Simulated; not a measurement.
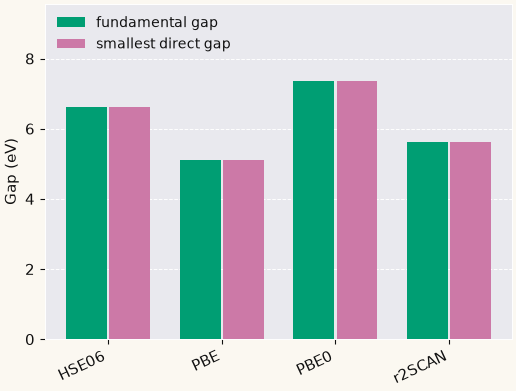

Gaps of Si2N2O, space group Cmc2_1 (No. 36), 10 atoms in the cell, at several levels of theory on one cell (plane waves and PAW; edges over the mesh and the special points).

> How does the gap depend on the level, and does its kind change?

In rising order: PBE 5.11 eV, r2SCAN 5.61 eV, HSE06 6.61 eV and PBE0 7.36 eV. It is direct at every level.

Time and hardware: 4 timed runs behind this (inputs of 10 atoms) needed 3.3 to 41 s of wall time each, on 4 threads of AMD EPYC 9B45 (Zen 5). The hosts were shared with other jobs. The program was a development build.
